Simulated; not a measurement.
**BN: 9 runs along one coordinate**

System: BN (Fmm2, 2 atoms in the cell).
Method: DFT PBE+D3(BJ), scalar-relativistic, plane waves, PAW, no spin polarisation.

The 9 runs differ only in the geometry, by a strain of the cell at fixed fractional positions. Against run 5, the strain is εxx = −0.93 η and εyy = η. The structure derives from a Materials Project entry.

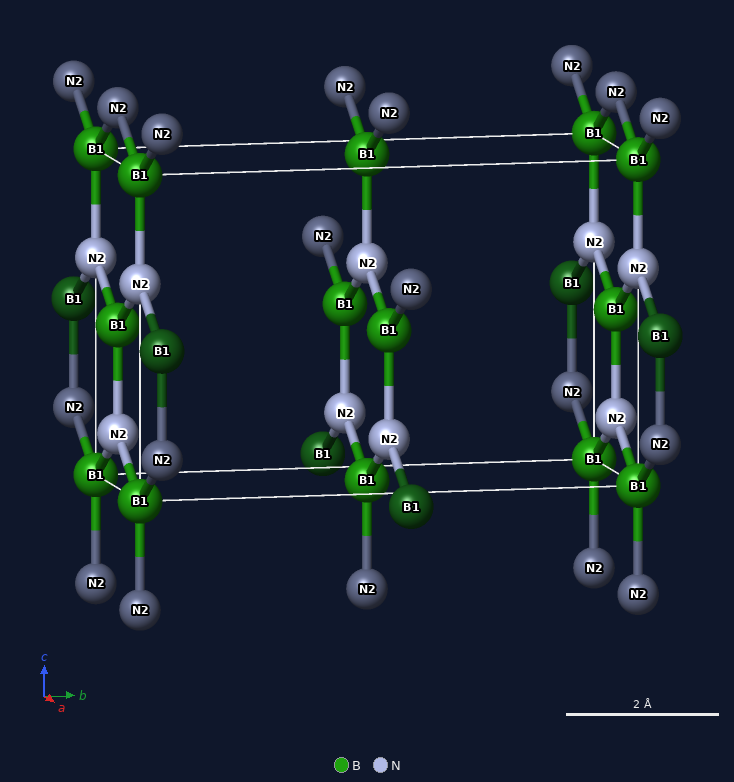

Figure 1. The structure of run 5 (ball-and-stick view of the cell 4 times as large as that of the calculation, set on its symmetry axes, seen slightly off an axis; neighbours outside the cell are drawn fainter; atoms are numbered from 1 in the order of the input).

### Input of run 5
```yaml
crystal:
  lattice:
    - [0.0, 3.3642414864, 2.16609124]
    - [1.2985683038, 0.0, 2.16609124]
    - [1.2985683038, 3.3642414864, 0.0]
  atoms:
    - { symbol: B, position: [4.865e-05, 4.865e-05, 0.99995135] }
    - { symbol: "N", position: [0.66665134, 0.66665134, 0.33334866] }
basis:
  ecutwfc: 420
kpoints:
  mp_grid: { grid: [12, 12, 12] }
hamiltonian:
  xc: pbe
  dispersion: d3bj
scf:
  occupations: { method: cold, width: 0.4 }
output:
  forces: true
  stress: true
  eigenvalues: true
```

Command:
```bash
dft run input.yaml --threads 1 --pin off --max-ram 2560MiB --backend cpu --events-out ev --progress --plain --runs-dir out
```

Run 7 differs from it as follows:
```diff
-    - [0.0, 3.3642414864, 2.16609124]
-    - [1.2985683038, 0.0, 2.16609124]
-    - [1.2985683038, 3.3642414864, 0.0]
+    - [0.0, 3.7574645172, 2.16609124]
+    - [1.1577596925, 0.0, 2.16609124]
+    - [1.1577596925, 3.7574645172, 0.0]
```

### Results, with one run withheld

```csv
run,strain parameter η (%),"free energy per atom, from the lowest run given (meV)",pressure (GPa),gap on the mesh (eV)
1,−11.6883,387.65,−35.03,2.38
2,−9.7351,299.82,−31.97,2.60
3,−7.7922,219.92,−28.57,2.83
4,−3.8961,87.07,−20.59,3.23
5,0.0000,0.00,−10.88,3.64
6,7.7922,17.86,14.86,3.95
7,11.6883,?,?,?
8,15.5844,419.02,52.78,4.12
9,19.4805,822.01,75.59,3.96
```

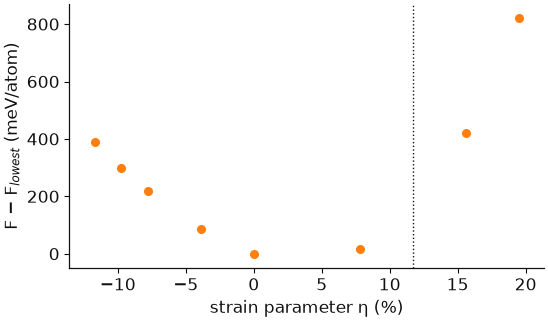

Figure 2. Free energy per atom of the runs given; the dotted line marks run 7.

What should run 7 give?

A cubic polynomial in the coordinate, fitted to the 8 runs given, misses them by at most 5.14 meV per atom. With x = η − 1.2182, it reads F = −20.225 − 11.239 x + 2.2095 x² + 0.050535 x³ (meV per atom). At run 7 it gives 162.32 meV per atom, and the run itself gives 158.16. The fit has its minimum at η = 3.5715 %. So low a polynomial doesn't follow these energies more closely. The gap on the mesh lies between 2.38 eV (run 1) and 4.12 eV (run 8); run 7 has 4.05 eV. These are gaps of this functional on this mesh, which can miss the band edges; they aren't the measured gap.

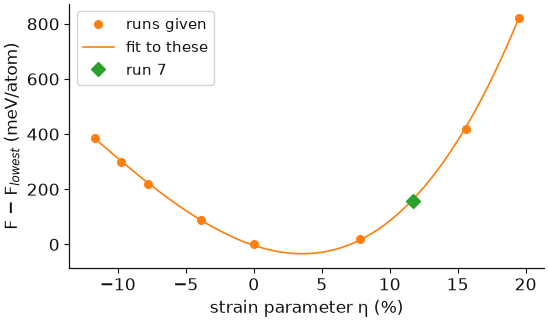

Figure 3. The fit and the withheld run.

### Output, shortened to warnings, some set-up lines, iterations and results (run 7)
```
Basis set: ecut = 420 eV, 365 PW (Γ), exchange–correlation on 60×36×54 points (8 copies of the dense FFT grid, shifted against one another)
Symmetry: 4 space group operations
k-points: 280 of 1728 (time reversal used)
Initial density: superposition of atomic densities (neutral atoms: chi_scale 0, normalization atom), corrected by the library's trained network
[...]
SCF iter   1: F=—  HF=-542.305201 eV  |F-HF|=—  |Δ(HF+E_count)|=         —  Δρ=2.78e-3  dr2=7.77e-4  ethr=1.77e-3  ⟨swp⟩=5.5  Hψ=14815  notcnv=0
SCF iter   2: F=—  HF=-542.306271 eV  |F-HF|=—  |Δ(HF+E_count)|=   1.07e-3  S|Δr|=    0.00e0  Δρ=1.26e-3  dr2=1.26e-4  ethr=9.71e-6  ⟨swp⟩=2.5  Hψ=5385  notcnv=0
SCF iter   3: F=—  HF=-542.306630 eV  |F-HF|=—  |Δ(HF+E_count)|=   3.59e-4  S|Δr|=    0.00e0  Δρ=4.05e-4  dr2=1.88e-5  ethr=1.58e-6  ⟨swp⟩=2.2  Hψ=3169  notcnv=0
SCF iter   4: F=—  HF=-542.306644 eV  |F-HF|=—  |Δ(HF+E_count)|=   1.44e-5  S|Δr|=    0.00e0  Δρ=8.29e-5  dr2=7.67e-7  ethr=2.35e-7  ⟨swp⟩=2.4  Hψ=3360  notcnv=0
SCF iter   5: F=-542.306646 eV  HF=-542.306646 eV  |F-HF|=4.51e-8  |Δ(HF+E_count)|=   1.64e-6  S|Δr|=    0.00e0  Δρ=1.55e-5  dr2=2.26e-8  ethr=1.25e-9  ⟨swp⟩=6.3  Hψ=11753  …
SCF 1 converged in 5 iterations: F = -542.306646 eV  dr2 = 2.26e-8
SCF converged after 5 iterations
Stability not checked: this state was not tested for a lower state beside it, because cold or Methfessel-Paxton smearing, or corrected tetrahedra, fill the levels in a way that the test cannot read (fill_not_monotonic; see scf.lower_state_search)
Free energy (F): -542.306646 eV
Harris-Foulkes:  -542.306646 eV  (|F-HF|=4.51e-8)
Internal energy: -542.306646 eV  (E = F + TS)
E sigma→0 (E₀):  -542.306646 eV
Fermi energy:    6.620593 eV
Step filling:    the computed levels leave a gap of 4.0476 eV = 10.1 smearing widths at the electron count; against every level under it full and every level over it empty, smearing changes F+E_penalty+E_count by -1.77e-14 meV and its σ→0 estimate by -1.86e-12 meV
--- Per-component energies (eV) ---
  E_band       = -25.731296
  E_kinetic    = 189.749082
  E_local      = -434.326619  (includes V_loc(G=0)·N_el)
  E_nonlocal   = 59.371013
  E_hartree    = 149.723929
  E_xc         = -93.658276
  E_vxc        = -116.258349  (∫ρ·V_xc dr)
  E_paw        = -207.605058  (= ΣΔE_a)
  E_vpaw       = -23.712380  (= ΣTr[D̂ρ^β])
  E_aug_tail   = 0.000102  (compensation charges beyond the density's cutoff)
  E_ewald      = -205.299281
  E_disp       = -0.261537  (pairwise vdW)
  E_smearing   = 0.000000  (= −TS)
  E_closure    = -0.000000  (closes the sum)
  Σ components = -542.306646   (vs F -542.306646, Δ=0.00e0)
--- Forces (eV/Å), atoms counted from 1 ---
  atom   1  B     -0.00000000     0.00000000    -1.56575295
  atom   2  N      0.00000000     0.00000000     1.56575754
  max |Σ_I F_I| component: 4.59e-6 eV/Å
--- Stress (GPa, compression-positive) ---
       80.370484      -0.000000       0.000000
       -0.000000      -1.893050      -0.000000
        0.000000      -0.000000      17.462369
  P = ⅓ Tr σ = 31.9799 GPa (319.799 kbar)
```

Time and hardware: 9 timed runs behind this (PBE+D3(BJ) single point; inputs of 2 atoms) took 7.6 to 10 s of wall time each (median 8.8 s), on one thread of Intel Xeon at 2.5 GHz (Skylake/Cascade Lake). The hosts were shared, and the program was a development build.
